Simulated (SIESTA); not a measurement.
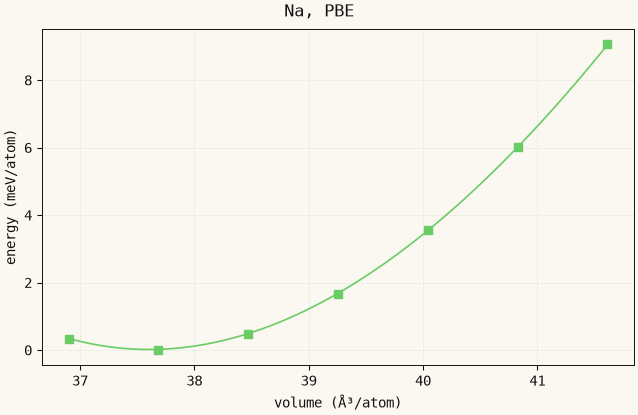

Calculation (SIESTA 5.4.2): DFT in numerical atomic orbitals with pseudopotentials, no spin polarisation; energies at scaled volumes of the given cell, shape and fractions fixed, counted from the fit's minimum, third-order Birch-Murnaghan fit. Level: PBE.

```tsv
setting	value
k mesh	9×9×9
occupations	Fermi–Dirac
smearing width	0.05 eV
potentials	PseudoDojo 0.4 standard, converted to PSML, two zetas on semicore shells
program settings	basis DZP, mesh cutoff 800 Ry
```

Structure:
```cif
data_structure
_symmetry_space_group_name_H-M 'P 1'
_symmetry_Int_Tables_number 1
_cell_length_a 3.7083
_cell_length_b 3.7083
_cell_length_c 3.7083
_cell_angle_alpha 109.471
_cell_angle_beta 109.471
_cell_angle_gamma 109.471
_cell_volume 39.26
loop_
_atom_site_label
_atom_site_type_symbol
_atom_site_fract_x
_atom_site_fract_y
_atom_site_fract_z
_atom_site_occupancy
Na1 Na 0.00000 0.00000 0.00000 1
```

Figure. Energy against volume for Na, space group Im-3m (No. 229).

A third-order Birch–Murnaghan fit gives V0 = 37.60 Å³/atom, B0 = 7.8 GPa and B′ = 3.2. The energy is 0.33 meV/atom at volume 36.90 Å³/atom and 9.07 meV/atom at 41.61 Å³/atom; the lowest computed point is at volume 37.69 Å³/atom (0.00 meV/atom), in a single well.

Keep in mind: mulliken charges mean little with such far-reaching orbitals.

A run of the PBE equation of state behind this took 5.2 min on one thread of Intel Xeon at 2.5 GHz (Skylake/Cascade Lake). The host was shared with other jobs, which can slow a run.
